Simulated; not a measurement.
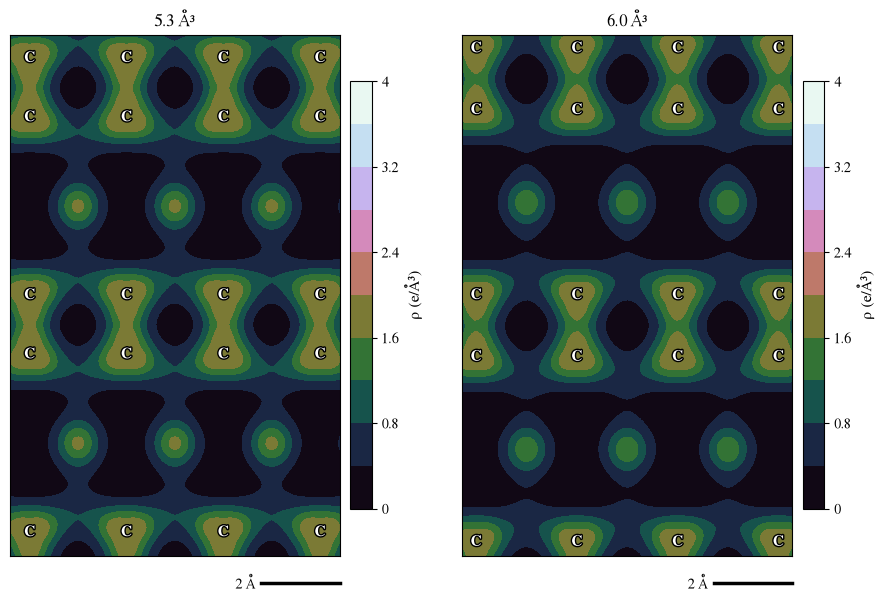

C. The valence charge density (pseudo) of cells scaled evenly to different volumes (given per atom above each panel), on the (100) plane of each (indices in the axes of the cell below), at one length scale and on one colour scale.

The calculation used Kohn-Sham DFT of a periodic cell, PBE, built-in PAW large core.

In a PAW calculation such maps are meaningful between the atoms, not at the nuclei.

The largest cell:

```cif
data_structure
_symmetry_space_group_name_H-M 'P 1'
_symmetry_Int_Tables_number 1
_cell_length_a 2.5716
_cell_length_b 2.5716
_cell_length_c 12.5980
_cell_angle_alpha 90.000
_cell_angle_beta 90.000
_cell_angle_gamma 120.000
_cell_volume 72.15
loop_
_atom_site_label
_atom_site_type_symbol
_atom_site_fract_x
_atom_site_fract_y
_atom_site_fract_z
_atom_site_occupancy
C1 C 0.66667 0.33333 0.35417 1
C2 C 0.33333 0.66667 0.85417 1
C3 C 0.66667 0.33333 0.14583 1
C4 C 0.33333 0.66667 0.64583 1
C5 C 0.66667 0.33333 0.47917 1
C6 C 0.33333 0.66667 0.97917 1
C7 C 0.66667 0.33333 0.02083 1
C8 C 0.33333 0.66667 0.52083 1
C9 C 0.00000 0.00000 0.81250 1
C10 C 0.00000 0.00000 0.31250 1
C11 C 0.00000 0.00000 0.68750 1
C12 C 0.00000 0.00000 0.18750 1
```

| volume (Å³/atom) | C–C contact in the plane (Å) | ρ at its midpoint (e/Å³) | pressure (GPa) | gap on the mesh (eV) | 
| --- | --- | --- | --- | --- |
| 5.33 | 1.513 | 1.721 | 32.6 | 4.55 | 
| 5.67 | 1.544 | ? | ? | ? | 
| 6.01 | 1.575 | 1.528 | −21.0 | 4.24 | 

Q: Estimate the missing row, and compare with the calculation.

A: Over the known rows ln ρ falls by 1.92 per Å of C–C distance (the line through the two), which gives 1.622 e/Å³ at 1.544 Å; the calculation gives 1.619 e/Å³. For the pressure, a straight line in volume between the neighbouring rows gives 5.8 GPa; the calculation gives 2.1, lower because pressure rises ever faster on compression. For the gap on the mesh, a straight line in volume between the neighbouring rows gives 4.39 eV; the calculation gives 4.39.

Run times: 3 timed runs behind this (PBE single point; inputs of 12 atoms) needed 2.2 to 2.4 s of wall time each, on 2 threads of AMD EPYC 7B13 (Zen 3). Launch command: `dft run input.yaml --threads 2 --pin off --max-ram 5120MiB --backend cpu --events-out ev --progress --plain --runs-dir out`. The hosts were shared, and the program was a development build.
